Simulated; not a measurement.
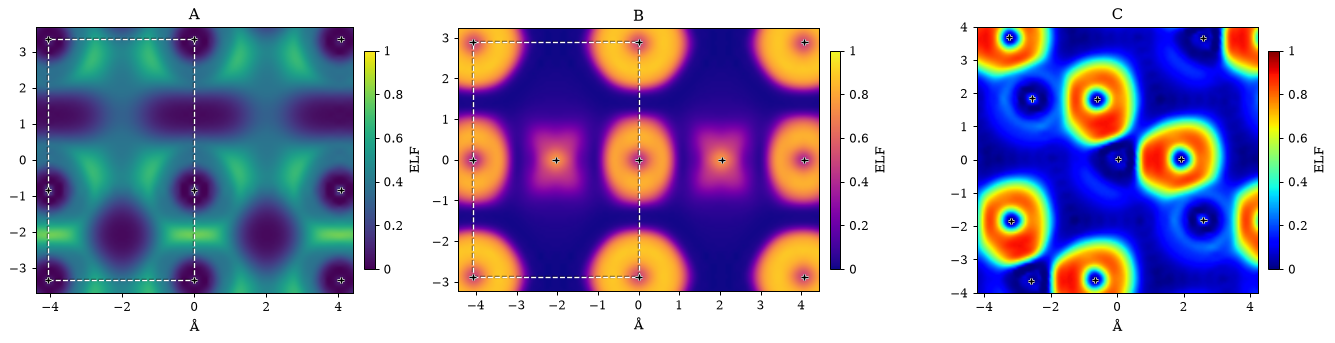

The ELF of 3 systems, each on a plane through atoms (crosses mark nuclei in the plane).

The calculation used an electronic-structure code, DFT PBE, scalar-relativistic, plane waves, PAW.

System 1: KNiF3, the (011) plane of the conventional cell. Space group Pm-3m; a structure from a database of computed crystals, not necessarily the ambient phase; spin-polarised.

```
K Ni F
1.0
     4.08000    0.00000    0.00000
     0.00000    4.08000    0.00000
     0.00000    0.00000    4.08000
K Ni F
1 1 3
Direct
  0.00000 0.00000 0.00000
  0.50000 0.50000 0.50000
  0.00000 0.50000 0.50000
  0.50000 0.00000 0.50000
  0.50000 0.50000 0.00000
```

System 2: Al8Ga8N15 (cell with a defect), the (010) plane of the calculation cell. The program warned that a starting moment wasn't kept; spin-polarised, but the moments vanished.

System 3: Ge, the (100) plane of the conventional cell. Space group P6₃/mmc; a structure from a database of computed crystals, not necessarily the ambient phase.

```
Ge
1.0
     4.05816    0.00000    0.00000
    -2.02908    3.51447    0.00000
     0.00000    0.00000    6.69253
Ge
4
Direct
  0.66667 0.33333 0.06279
  0.33333 0.66667 0.56279
  0.66667 0.33333 0.43721
  0.33333 0.66667 0.93721
```

> Match each panel to its system.

Panel A is system 3, Ge: the plane holds Ge. Ge–Ge (2.51 Å): the ELF peaks at about 0.80 between the atoms. Panel B is system 1, KNiF3: the plane holds K, Ni and F. Ni–F (2.04 Å): the ELF peaks at about 0.80 in the valence shell of F, 0.6 Å from its nucleus, and is about 0.10 at the midpoint; no shared electron pair shows on this line. Panel C is system 2, Al8Ga8N15: the plane holds Al, Ga and N. Al–N (1.91 Å): the ELF peaks at about 0.90 between the atoms; a polar covalent bond.

Wall-clock times: PBE relaxation (31 atoms), 20 s on 4 threads; PBE cell relaxation (2 runs, 4 to 5 atoms), 22 to 57 s each on one thread. They ran on various Arm Neoverse and Intel Xeon processors. Launch command of the longest: `dft run input.yaml --threads 1 --pin off --max-ram 2560MiB --backend cpu --events-out ev --progress --plain --runs-dir out`. This isn't a like-for-like benchmark. The hosts were shared, so the times are rough. The program was a development build.
